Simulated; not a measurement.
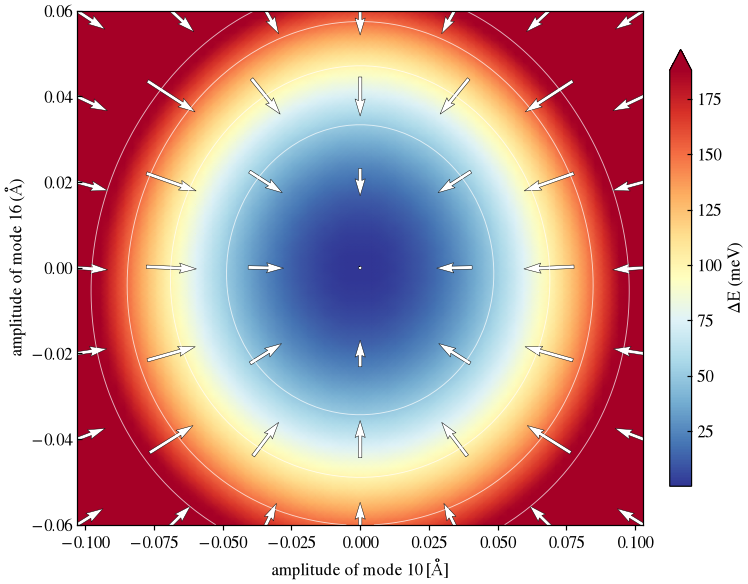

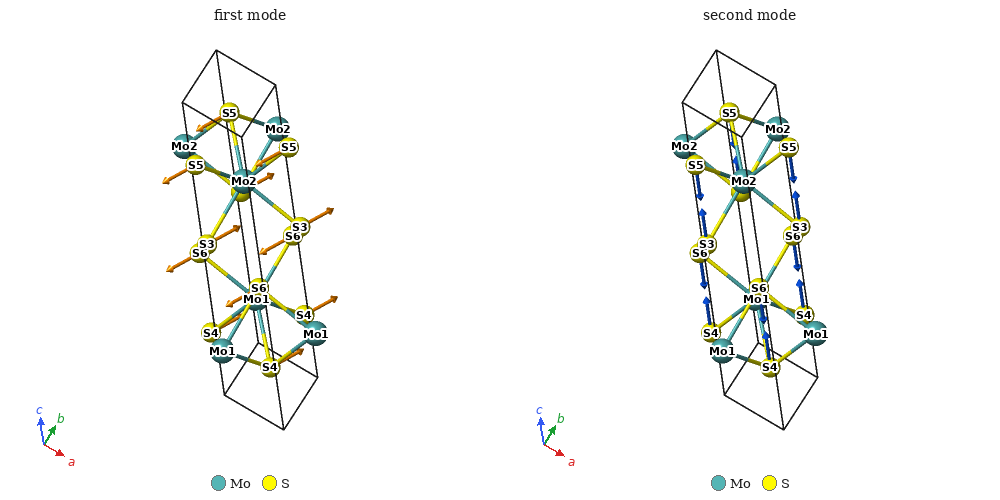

Energy landscape of MoS2 (P6_3/mmc, No. 194; 6 atoms in the cell). The energy is mapped over two normal modes frozen in (zone-centre modes of the 6-atom cell of this scan). First axis: amplitude of mode 10 (299 cm⁻¹), largest displacement. Second axis: amplitude of mode 16 (430 cm⁻¹), largest displacement. Nothing is relaxed (the cell and all other modes fixed). The scan uses a 7 × 7 grid; 28 points were computed and 21 follow by symmetry. Points are written as (first, second). Energies: meV per cell, counted from the lowest grid point. Level of theory: DFT LDA+D3(BJ), scalar-relativistic, plane waves, PAW. Settings: cutoff 420 eV, k-mesh 12×12×4 in the order of the run's cell vectors, gaussian smearing 0.05 eV, no spin polarisation.

In the figure: a smooth colour map with a few white contour lines, arrows along the force (downhill), their lengths compressed, one colour for all values above the top of the scale. Between grid points the surface is interpolated. The second picture is the structure at the lowest point

Q: Describe this landscape.

A: The lowest grid point is at (0.000 Å, 0.00 Å). No other kind of well shows on this grid. The highest grid point, (−0.103 Å, 0.06 Å), lies 421 meV above the lowest.

The values on the grid:

```csv
"second ↓, first →",−0.103,−0.069,−0.034,0.000,0.034,0.069,0.103
0.06,421,278,193,164,193,278,421
0.04,317,181,99,72,99,181,317
0.02,252,122,44,18,44,122,252
0.00,223,99,25,0,25,99,223
−0.02,230,112,41,17,41,112,230
−0.04,271,158,90,67,90,158,271
−0.06,343,236,171,150,171,236,343
```

The whole map (28 points run) took 12 min on 2 threads of Arm Neoverse N1 (shared host).

PAW datasets: the set soft_1.
